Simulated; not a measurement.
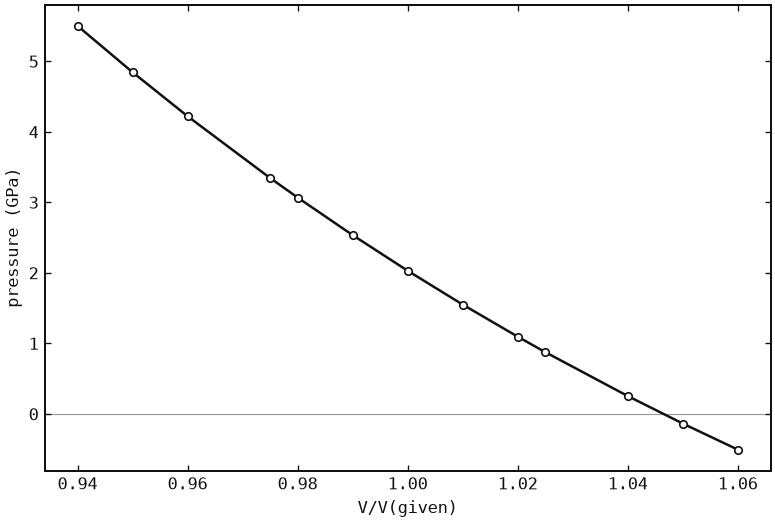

The figure shows the pressure against V/V(given).

Calculation: periodic Kohn-Sham DFT of a crystal at fixed atoms, scaled to the stated factor times the given cell; pressure positive in compression, energy less spherical unpolarised free atoms. Level: PBE.

Question: For which of these solids was it computed?
A. TiC, Fm-3m (No. 225), 10.1 Å³/atom
B. SnTe, Fm-3m (No. 225), 31.4 Å³/atom
C. TaS₂, P6_3/mmc (No. 194), 19.2 Å³/atom

Answer: B, SnTe: pressure from −0.507 GPa to 5.502 GPa. The others give: TiC, pressure from −12.3 GPa to 12.1 GPa; TaS₂, pressure from −4.2 GPa to 13.0 GPa.

For SnTe, limits of the calculation: no spin-orbit coupling on heavy atoms; small gap, it may come from the mesh.

For TaS₂, limits of the calculation: field gradient without spin-orbit coupling on heavy atoms; no gap: field gradients move with the k mesh; no spin-orbit coupling on heavy atoms; the atomic fractions, and in a volume scan the shape, are frozen while scaling, which makes layered, chain and framework solids too stiff.

Timing: 26 timed runs behind this (inputs of 2 to 6 atoms) took 5.8 to 29 s of wall time each (median 7.7 s), on 1 to 2 threads of various Arm Neoverse and Intel Xeon processors. The hosts were shared, and the program was a development build.
